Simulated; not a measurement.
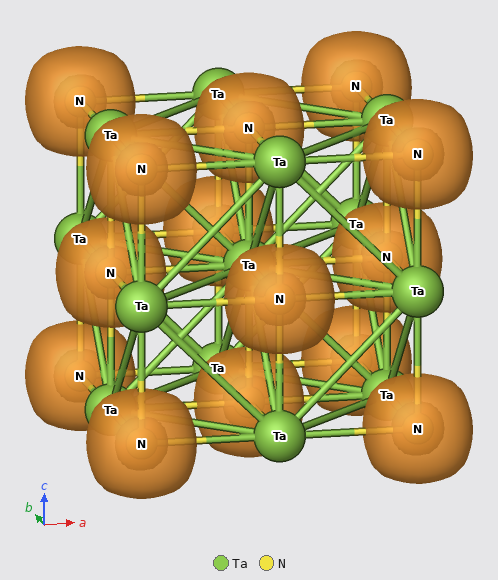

The picture shows: TaN. Isosurface of the ELF at 0.65 (orange), seen slightly off an axis. Only the valence region is drawn (cores and ρ < 0.01 e/Å³ removed). Sticks mark near contacts.

Space group Fm-3m; a cell that goes back to a database of computed crystals (as listed there, or changed since), not necessarily the ambient phase; computed pressure about −3 GPa in this cell.

Computed with Kohn-Sham DFT of a periodic cell, PBE0, built-in PAW.

Input file:

```
crystal:
  lattice:
    - [0.0, 2.1964814589, 2.1964814589]
    - [2.1964814589, 0.0, 2.1964814589]
    - [2.1964814589, 2.1964814589, 0.0]
  atoms:
    - { symbol: Ta, position: [0.5, 0.5, 0.5] }
    - { symbol: "N", position: [0.0, 0.0, 0.0] }
hamiltonian:
  xc: pbe0
  pseudopotentials: { kind: paw }
kpoints:
  mp_grid: { grid: [6, 6, 6] }
scf:
  occupations: { method: fermi_dirac, width: 0.05 }
output:
  forces: true
  stress: true
  eigenvalues: true
  write_density: true
  write_potential: true
  elf: true
  volumetric_format: npy
```

Below, planes, directions and counts refer to the conventional cell (a = 4.39 Å, b = 4.39 Å, c = 4.39 Å, α = 90.00°, β = 90.00°, γ = 90.00°).

**Identify the bonds, lone pairs and shells in this picture.**

The ELF exceeds this value in four regions wrapped around N (the valence shell of each), counted in one cell of 8 atoms. Any copies at cell faces, edges or corners count once.

Values along some short contacts:
Ta–N (2.20 Å): the ELF peaks at about 0.80 in the valence shell of N, 0.7 Å from its nucleus, and is about 0.15 at the midpoint: no shared electron pair shows on this line. Ta–Ta (3.11 Å): the ELF is about 0.20 at the midpoint (no localised pair shows between them).

A run of the PBE0 single point behind this (2 atoms in its input) took 11 s (wall time) on 2 threads of Arm Neoverse V1, with a peak memory of 0.74 GiB. The command was `dft run input.yaml --threads 2 --pin off --max-ram 5632MiB --backend cpu --events-out ev --progress --plain --runs-dir out`. The host was shared, and the program was a development build.
